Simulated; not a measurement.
System: BP, space group F-43m (No. 216).

The given structure:
```
P B
1.0
     0.00000    2.26900    2.26900
     2.26900    0.00000    2.26900
     2.26900    2.26900    0.00000
P B
1 1
Direct
  0.75000 0.75000 0.75000
  0.00000 0.00000 0.00000
```

Method: plane-wave DFT, no spin polarisation; energies at scaled volumes of the given cell, shape and fractions fixed, counted from the fit's minimum, third-order Birch-Murnaghan fit. Level: BLYP with D3(BJ).

k mesh 10×10×10; occupations Fermi–Dirac; smearing width 0.05 eV; potentials built-in PAW; wave cutoff 420 eV; density cutoff 1680 eV.

What does the calculation give for the energy and pressure against volume? The volume takes the values 10.98, 11.21, 11.45, 11.68, 11.92, 12.15, 12.38 Å³/atom.

A third-order Birch–Murnaghan fit gives V0 = 11.43 Å³/atom, B0 = 167 GPa and B′ = 3.9. The energy is 9.96 meV/atom at volume 10.98 Å³/atom and 36.03 meV/atom at 12.38 Å³/atom; the lowest computed point is at volume 11.45 Å³/atom (0.02 meV/atom). The pressure falls from 7.28 GPa at volume 10.98 Å³/atom to −11.40 GPa at 12.38 Å³/atom, and changes sign near 11.43 Å³/atom.

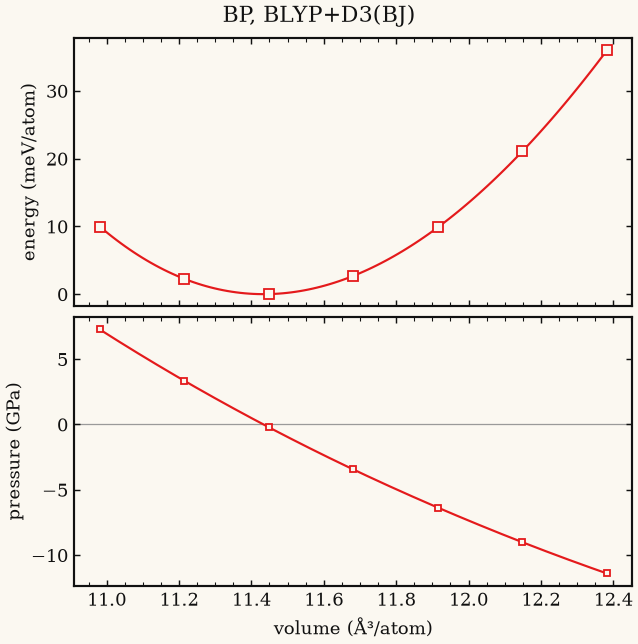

Keep in mind: the functional was run on potentials made for another functional.

Time and hardware: the BLYP+D3(BJ) equation of state behind this (2 atoms in its input) took 6.1 s of wall time on 2 threads of Arm Neoverse V1. The host was shared, so the time is rough. The program was a development build.
